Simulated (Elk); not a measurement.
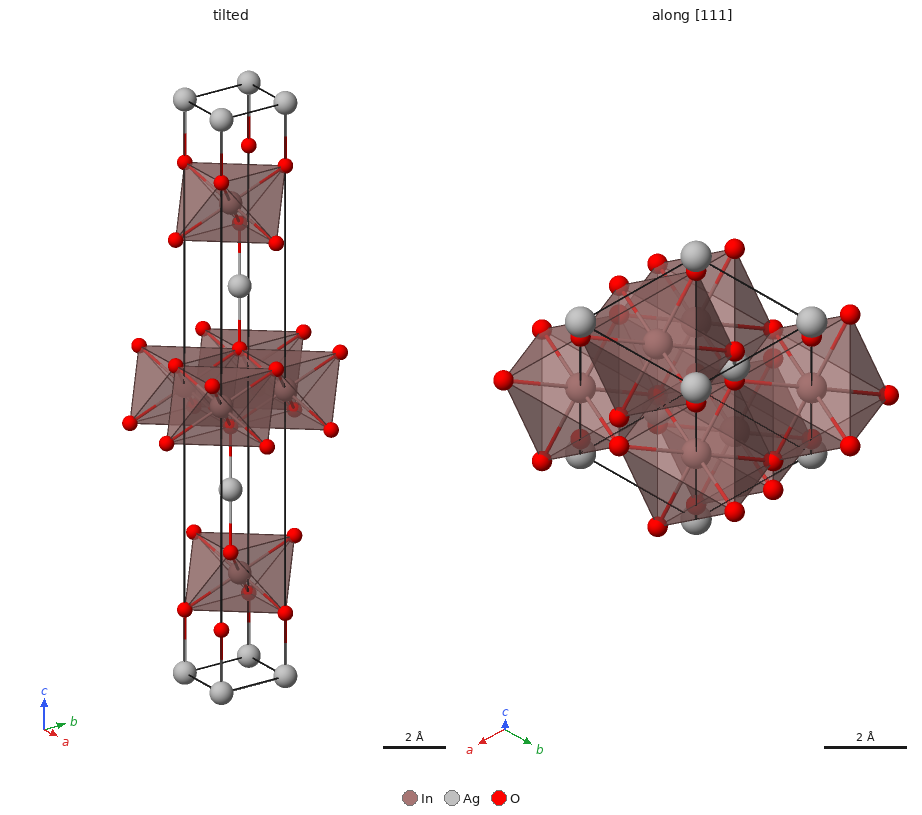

Drawn in the polyhedral manner and seen slightly off an axis and along [111]. The conventional unit cell is outlined; an atom on or near a face, edge or corner is repeated at each equivalent position. Some atoms of the next cells are drawn as well.

Notes on the structure:

- The structure is one of InAgO2.
- The atoms follow space group R-3m (No. 166); the Bravais lattice is rhombohedral (trigonal R).
- It adopts the structure known as delafossite (3R) type.
- Content of the cell: 3 In, 3 Ag, 6 O (Z = 3).
- The polyhedra are InO6 octahedra; they share edges.
- Each In atom has six O in a distorted octahedral arrangement at about 2.2 Å around it. The neighbours of Ag are two O in a linear arrangement at about 2.1 Å. Each O has three In and one Ag in a distorted tetrahedral arrangement (about 2.2 Å to In, 2.1 Å to Ag).
- The bonds build a three-dimensional framework.

The structure comes from a structure listed in the Materials Project. Earlier steps of the study may have refined or changed the cell and positions. An electronic-structure calculation with Elk was run on it.

Timing: the Elk run behind this (4 atoms in its input) took 11 min of wall time on one thread (processor not recorded). Command: `OMP_NUM_THREADS=1 elk`.
